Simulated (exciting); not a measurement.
# A series of single points on Mo

System: Mo (1 atom in the cell).
Method: Kohn-Sham DFT of a periodic cell, PBE, all-electron LAPW+lo, shipped species files, no spin polarisation (exciting sodium).

The 7 runs differ only in the geometry, by an even scaling of the cell at fixed fractional positions. The structure derives from a Materials Project entry.

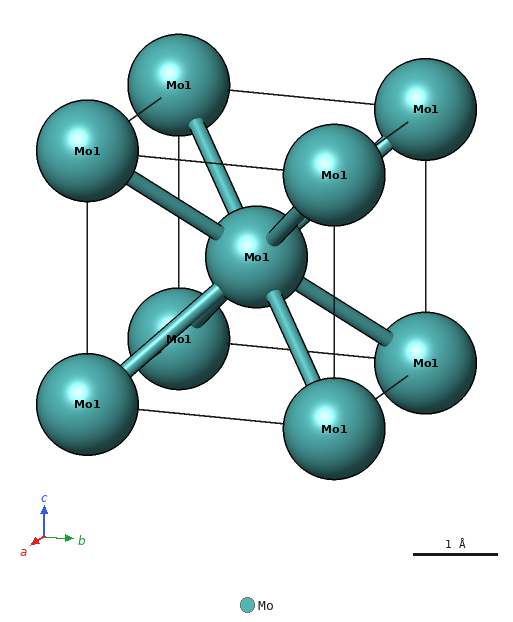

Figure 1. The structure of run 4 (ball-and-stick view of the cell 2 times as large as that of the calculation, set on its symmetry axes, seen slightly off an axis; atoms are numbered from 1 in the order of the input).

## Input of run 4
```
<input>
  <title>Mo</title>
  <structure speciespath="./" tshift="false">
    <crystal scale="1">
      <basevect>-2.992965190616 2.992965190616 2.992965190616</basevect>
      <basevect>2.992965190616 -2.992965190616 2.992965190616</basevect>
      <basevect>2.992965190616 2.992965190616 -2.992965190616</basevect>
    </crystal>
    <species speciesfile="Mo.xml" rmt="2.3">
      <atom coord="0.000000000000 0.000000000000 0.000000000000"/>
    </species>
  </structure>
  <groundstate do="fromscratch" ngridk="12 12 12" rgkmax="9" gmaxvr="14" lmaxapw="10" lmaxmat="10" lmaxvr="8" xctype="GGA_PBE" stype="Fermi Dirac" swidth="0.00183747" nempty="12" ValenceRelativity="iora*" epsengy="1e-05" epspot="1e-05" maxscl="60" tforce="true" outputlevel="normal"/>
</input>
```

Command:
```bash
OMP_NUM_THREADS=1 exciting_smp
```

Lattice vectors (Å) and fractional positions of run 4:
```
  -1.583809    1.583809    1.583809
   1.583809   -1.583809    1.583809
   1.583809    1.583809   -1.583809
Mo  0.000000  0.000000  0.000000
```

Run 6 has the same physical settings and fractional positions; its lattice vectors (Å) are:
```
  -1.604651    1.604651    1.604651
   1.604651   -1.604651    1.604651
   1.604651    1.604651   -1.604651
```

## Results, with one run withheld

| run | volume per atom (Å³) | free energy per atom, from the lowest run given (meV) |
| --- | --- | --- |
| 1 | 14.938 | 41.61 |
| 2 | 15.256 | 15.36 |
| 3 | 15.574 | 1.96 |
| 4 | 15.892 | 0.00 |
| 5 | 16.209 | 8.10 |
| 6 | 16.527 | ? |
| 7 | 16.845 | 50.59 |

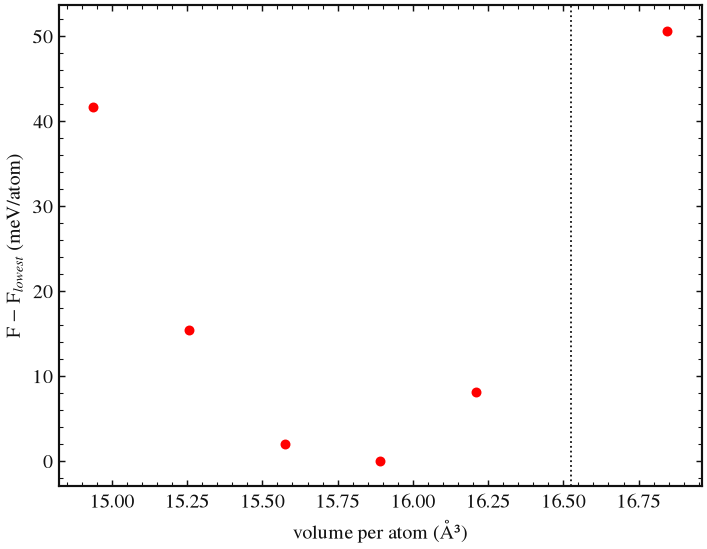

Figure 2. Free energy per atom of the runs given; the dotted line marks run 6.

What should run 6 give?

A cubic polynomial in V^(−2/3) (the Birch–Murnaghan form), fitted to the 6 runs given, misses them by at most 0.02 meV per atom. With x = V^(−2/3) − 0.15905 Å⁻², it reads F = −0.51618 + 397.7 x + 1.1594e+06 x² + 2.8077e+06 x³ (meV per atom). At run 6 it gives 25.32 meV per atom, and the run itself gives 25.29. The fit has its minimum at 15.791 Å³ per atom, where V d²F/dV² gives 264 GPa: the bulk modulus at this level, since symmetry fixes the shape and the positions.

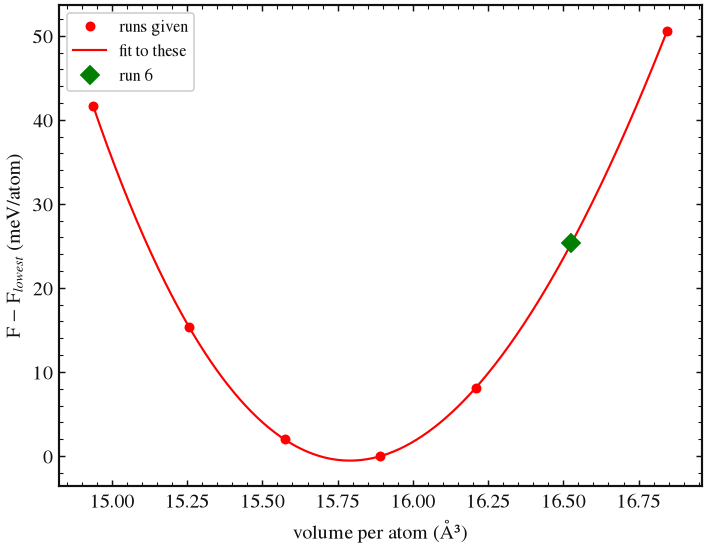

Figure 3. The fit and the withheld run.

## Some lines of the output (run 6)
```
[...]
 Absolute change in total energy   (target) :  0.132387E-03  ( 0.100000E-04)
 Total energy                               :     -4049.58994664
 Fermi energy                               :         0.48038981
 DOS at Fermi energy (states/Ha/cell)       :         9.29966349
 Absolute change in total energy   (target) :  0.145385E-04  ( 0.100000E-04)
 Total energy                               :     -4049.58994613
 Fermi energy                               :         0.48038982
 DOS at Fermi energy (states/Ha/cell)       :         9.29966292
 Absolute change in total energy   (target) :  0.509011E-06  ( 0.100000E-04)
 Total energy                               :     -4049.58994326
 DOS at Fermi energy (states/Ha/cell)       :         9.29966406
 Absolute change in total energy   (target) :  0.286327E-05  ( 0.100000E-04)
 Total energy                               :     -4049.58994361
 DOS at Fermi energy (states/Ha/cell)       :         9.29966395
```

Wall time of the runs: PBE equation of state (6 runs), 21 to 26 s each; PBE single point, 22 s. They ran on one thread of Arm Neoverse V1. This isn't a like-for-like benchmark. The hosts were shared, so the times are rough.
